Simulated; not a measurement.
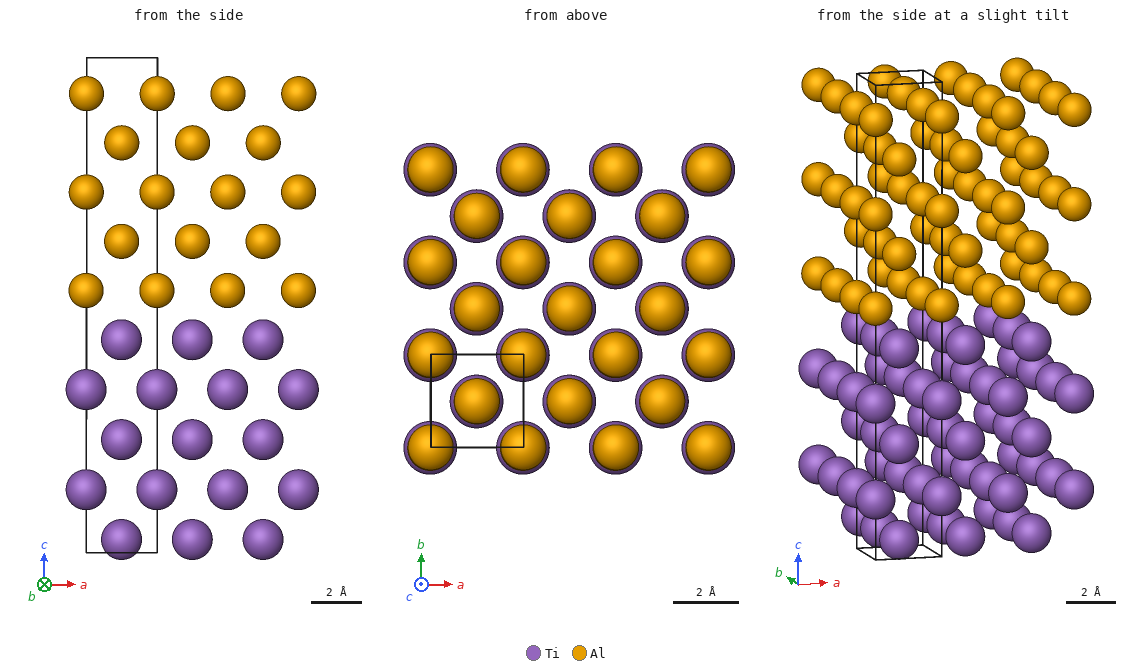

A spheres-only picture of a periodic stack of two materials, seen from the side, from above and from the side at a slight tilt; the box is the simulation cell in a reduced setting, and 3×3 cells are drawn in the plane (a layer on the cell's face shows at both ends).

Q: State the materials and surface orientations.

A: Ti (1 0 0) (Fm-3m, 5 atoms) and Al (1 0 0) (Fm-3m, 5 atoms).

Q: Give the in-plane cell and the period of the stack.

A: The in-plane vectors are 2.87 and 2.87 Å long, those of Ti, to which Al is strained; the stack repeats after 20.1 Å.

The atoms and the stacking vector were relaxed with DFT PBEsol, scalar-relativistic, plane waves, PAW, the in-plane cell held. The two parents, named as they started, are listed structures, not always the stable forms, and thin layers can change their stacking on relaxation.

The PBEsol cell relaxation behind this (10 atoms in its input) took 4.3 min (wall time) on one thread (processor not recorded). The program was a development build.
